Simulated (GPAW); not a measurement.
System: zincblende SiC, space group F-43m (No. 216), 2 atoms in the primitive cell; cubic a = 4.358 Å. Starting point: PBEsol, PAW data sets generated in the run's folder for this functional, no spin polarisation, no spin-orbit coupling, 6×6×6 k mesh, 550 eV cutoff, Fermi-Dirac smearing of 0.001 eV (GPAW). Many-body step: G0W0 with response cutoff 250 eV, frequency model plasmon pole and response bands 185, extrapolated in the response cutoff.

In PBEsol the smallest gap over these k points is 1.23 eV, with direct gaps of 4.45 eV at X and 6.22 eV at Γ.

Question: What does G0W0 give?

Answer: Over the k points that were corrected, the smallest gap goes from 1.23 eV in PBEsol (Γ to X) to 2.29 eV in G0W0 (Γ to X), a change of +1.06 eV (+86 %). Counted from the valence top, the lowest empty level moves by +1.06 eV at X and +1.11 eV at Γ: a spread of 0.05 eV on a mean of 1.09 eV, so one scissor shift describes this level well. The top filled level also moves against the valence top, by −0.17 eV at X. The quasiparticle weight (renormalisation factor) lies between 0.79 and 0.82 for the top filled and first empty levels.

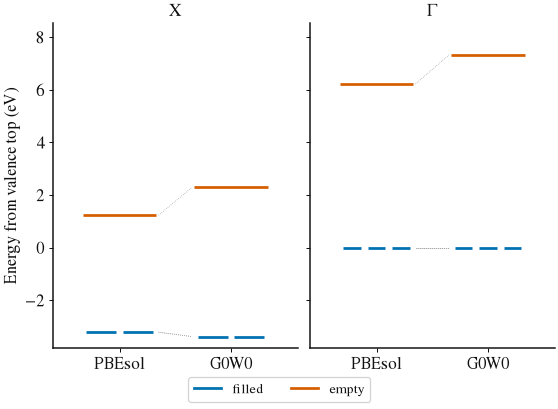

Levels at X and Γ in PBEsol and in G0W0, each set counted from its own valence top. Degenerate partners of corrected states are drawn at the same energy.

| k point | PBEsol direct gap (eV) | G0W0 direct gap (eV) |
| --- | --- | --- |
| X | 4.45 | 5.68 |
| Γ | 6.22 | 7.33 |

The k mesh is coarse. The quasiparticle gap is taken among the few k points that were corrected. The long-wavelength limit can be off by a per cent or two. The mesh is finite, so these values aren't fully converged.
